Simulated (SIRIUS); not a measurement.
**Energy of C along an even scaling of the cell**

System: C (P6₃/mmc, 4 atoms in the cell).
Method: Kohn-Sham DFT of a periodic cell, PBE, dojo-sr-pbe-0.4.1-standard, no spin polarisation (SIRIUS 7.10.0).

The 7 runs differ only in the geometry, by an even scaling of the cell at fixed fractional positions. The structure derives from an entry of the Crystallography Open Database.

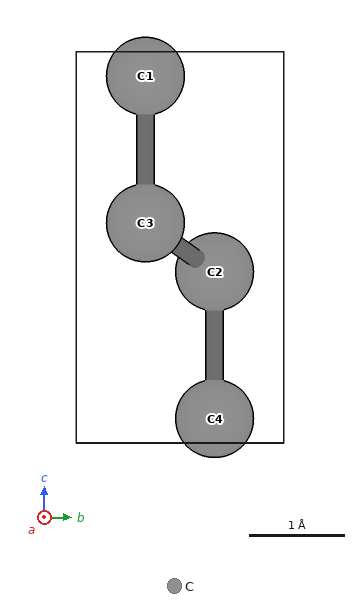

Figure 1. The structure of run 4 (ball-and-stick view of the cell of the calculation, along the a axis; atoms are numbered from 1 in the order of the input).

## Input of run 4
```
{
  "control": {
    "processing_unit": "cpu",
    "verbosity": 2,
    "num_bands_to_print": 15,
    "print_forces": true,
    "print_stress": true
  },
  "parameters": {
    "electronic_structure_method": "pseudopotential",
    "xc_functionals": ["XC_GGA_X_PBE", "XC_GGA_C_PBE"],
    "gk_cutoff": 9.1,
    "pw_cutoff": 18.2,
    "ngridk": [12, 12, 7],
    "shiftk": [0, 0, 0],
    "smearing": "fermi_dirac",
    "smearing_width": 0.0018374661,
    "num_bands": 15,
    "num_mag_dims": 0,
    "num_dft_iter": 100,
    "energy_tol": 1e-08,
    "density_tol": 1e-06
  },
  "iterative_solver": {
    "type": "davidson",
    "min_tolerance": 1e-10
  },
  "mixer": {
    "type": "anderson",
    "beta": 0.7,
    "max_history": 8
  },
  "settings": {
    "tol_ne": 1e-10
  },
  "unit_cell": {
    "lattice_vectors": [
      [4.766078258919, 0.0, 0.0],
      [-2.383039129459, 4.127544848677, 0.0],
      [0.0, 0.0, 7.783026016884]
    ],
    "atom_coordinate_units": "lattice",
    "atom_types": ["C"],
    "atom_files": {
      "C": "C.json"
    },
    "atoms": {
      "C": [
        [0.6666666667, 0.3333333333, 0.9375],
        [0.3333333333, 0.6666666667, 0.4375],
        [0.6666666667, 0.3333333333, 0.5625],
        [0.3333333333, 0.6666666667, 0.0625]
      ]
    }
  }
}
```

Command:
```bash
upf_to_json C.upf
OMP_NUM_THREADS=1 sirius.scf --input=sirius.json --output=out.json --task=0
```

Run 5 differs from it as follows:
```diff
-      [4.766078258919, 0.0, 0.0],
-      [-2.383039129459, 4.127544848677, 0.0],
-      [0.0, 0.0, 7.783026016884]
+      [4.797642611003, 0.0, 0.0],
+      [-2.398821305502, 4.154880379388, 0.0],
+      [0.0, 0.0, 7.834570737703]
```

## Results, with one run withheld

| run | volume per atom (Å³) | free energy per atom, from the lowest run given (meV) | pressure (GPa) | gap on the mesh (eV) |
| --- | --- | --- | --- | --- |
| 1 | 5.332 | 38.59 | 34.16 | 3.23 |
| 2 | 5.445 | 18.33 | 22.89 | 3.30 |
| 3 | 5.559 | 5.70 | 12.62 | 3.37 |
| 4 | 5.672 | 0.00 | 3.28 | 3.43 |
| 5 | 5.786 | ? | ? | ? |
| 6 | 5.899 | 7.00 | −12.99 | 3.55 |
| 7 | 6.012 | 18.60 | −20.04 | 3.61 |

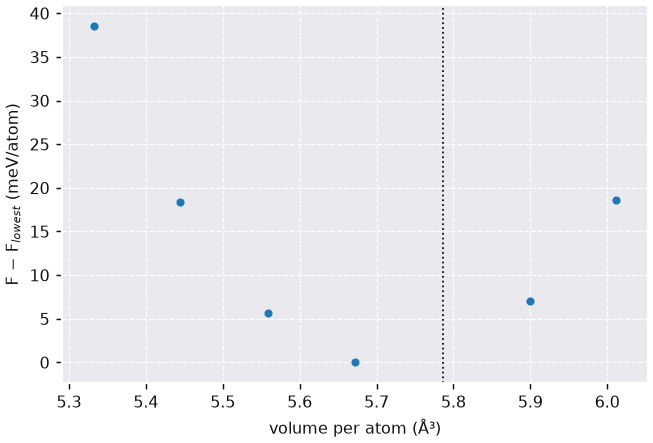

Figure 2. Free energy per atom of the runs given; the dotted line marks run 5.

Fit the runs given and predict run 5.

A cubic polynomial in V^(−2/3) (the Birch–Murnaghan form), fitted to the 6 runs given, misses them by at most 0.04 meV per atom. With x = V^(−2/3) − 0.31543 Å⁻², it reads F = 0.7694 + 940.29 x + 1.7725e+05 x² − 75154 x³ (meV per atom). At run 5 it gives 0.64 meV per atom, and the run itself gives 0.62. The slope of the fit gives a pressure −dF/dV of −5.11 GPa there, and the run prints −5.23 GPa. The two needn't agree exactly: the fit is approximate, and the printed stress is taken on a finite basis. The fit has its minimum at 5.717 Å³ per atom, where V d²F/dV² gives 433 GPa. Cell shape and fractional positions are held, so this is the stiffness under even scaling; the relaxed bulk modulus wasn't computed. The gap on the mesh goes, without turning, from 3.23 eV in run 1 to 3.61 eV in run 7; run 5 has 3.50 eV. These are gaps of this functional on this mesh, which can miss the band edges; they aren't the measured gap.

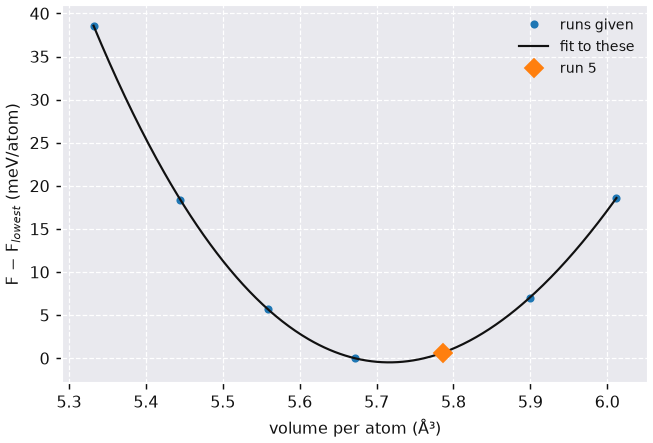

Figure 3. The fit and the withheld run.

## Some lines of the output (run 5)
```
[...]
[find] Free energy (E-TS)             :     -24.07119613 (Ha),     -48.14239225 (Ry)
[find] band gap (eV)                  :       3.49513718
[find] Efermi                         :       0.56592359
[find] band gap (eV)                  :       3.49516618
[find] Efermi                         :       0.56592263
[find] band gap (eV)                  :       3.49517183
[find] Efermi                         :       0.56592246
[find] band gap (eV)                  :       3.49517455
[find] Efermi                         :       0.56592237
[find] band gap (eV)                  :       3.49517448
[find] band gap (eV)                  :       3.49517433
[find] band gap (eV)                  :       3.49517440
[find] Efermi                         :       0.56592236
[find] band gap (eV)                  :       3.49517442
```

Cost: 7 timed runs behind this (PBE single point; inputs of 4 atoms) needed 46 to 59 s of wall time each (median 55 s), on one thread of Arm Neoverse V1. The hosts were shared with other jobs.
